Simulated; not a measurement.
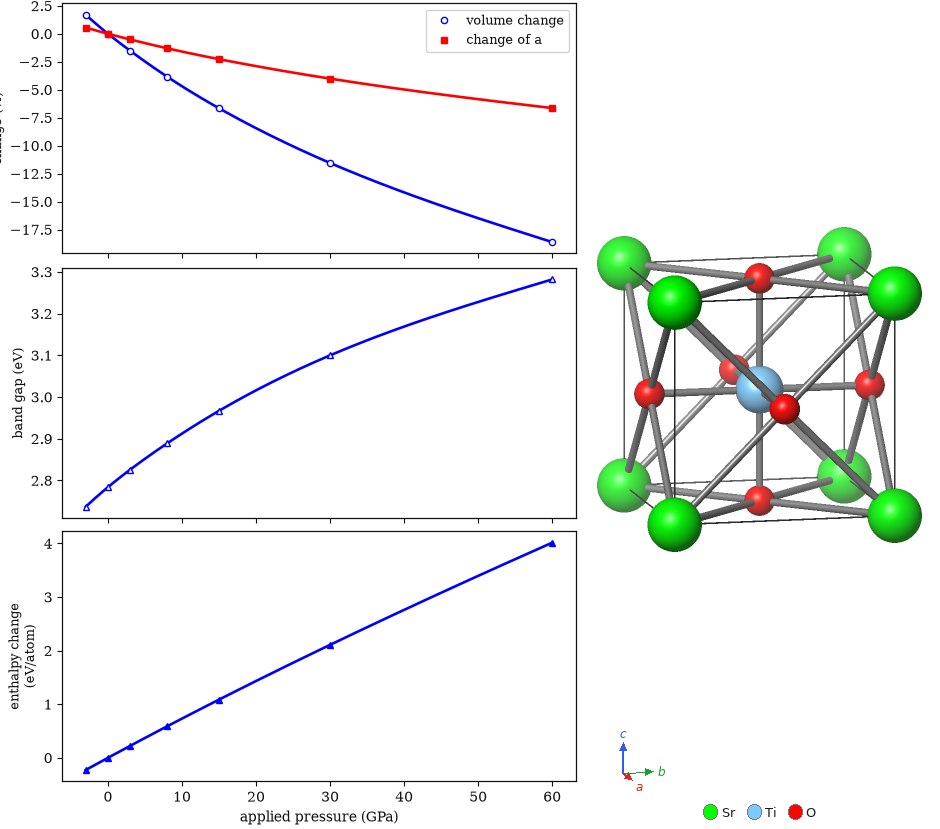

Computed with an electronic-structure code: volume, enthalpy and cell of a crystal along a series of hydrostatic pressures at zero temperature, keeping its symmetry; changes are against the given cell; the k mesh follows the cell and the gap; plane waves with PAW datasets, Γ-centred k mesh; energies extrapolated to zero smearing. Level: r2SCAN, no spin polarisation. Hubbard U_eff: Ti d 4 eV.

- wave cutoff: 500 eV
- occupations: Gaussian
- k mesh at zero pressure: 6×6×6
- smearing width at zero pressure: 0.02 eV

Cell as given: a = 3.918 Å, b = 3.918 Å, c = 3.918 Å, α = 90.00°, β = 90.00°, γ = 90.00°; 5 atoms.

Volume change, band gap, change of a and enthalpy change against applied pressure for SrTiO₃, space group Pm-3m (No. 221). The conventional cell is drawn beside the plot.

The change of b equals the change of a; the change of c equals the change of a.

The volume change falls from 1.70 % at applied pressure −3 GPa to −18.62 % at 60 GPa. The band gap stays open and runs from 2.737 eV at applied pressure −3 GPa to 3.282 eV at 60 GPa. The change of a falls from 0.56 % at applied pressure −3 GPa to −6.64 % at 60 GPa. The enthalpy change rises from −0.23 eV/atom at applied pressure −3 GPa to 4.02 eV/atom at 60 GPa.

Limits of the calculation: far from the equilibrium volume.

One of the inputs:
```
crystal:
  lattice:
    - [3.8659189548, 0.0, 0.0]
    - [0.0, 3.8659189548, 0.0]
    - [0.0, 0.0, 3.8659189548]
  atoms:
    - { symbol: Sr, position: [0.0, 0.0, 0.0] }
    - { symbol: Ti, position: [0.5, 0.5, 0.5] }
    - { symbol: O, position: [0.5, 0.0, 0.5] }
    - { symbol: O, position: [0.5, 0.5, 0.0] }
    - { symbol: O, position: [0.0, 0.5, 0.5] }
basis:
  ecutwfc: 500
kpoints:
  mp_grid: { grid: [6, 6, 6] }
hamiltonian:
  xc: r2scan
  hubbard: { sites: [{ species: Ti, l: d, u_eff: 4.0 }] }
scf:
  occupations: { method: gaussian, width: 0.02 }
output:
  forces: true
  stress: true
  eigenvalues: true
relax:
  adjacent_minimum: "off"
  f_tol: 0.008
  max_steps: 50
  cell: { stress_tol: 0.08, p_target: 8.0 }
```

Run as:
```bash
dft run input.yaml --threads 1 --pin off --max-ram 2560MiB --backend cpu --events-out ev --progress --plain --runs-dir out
```

Run times: 7 timed runs behind this (inputs of 5 atoms) needed 12 to 19 s of wall time each (median 14 s), on one thread of Intel Xeon Platinum 8488C (Sapphire Rapids). For example: r2SCAN+U cell relaxation, 14 s. The hosts were shared, and the program was a development build.
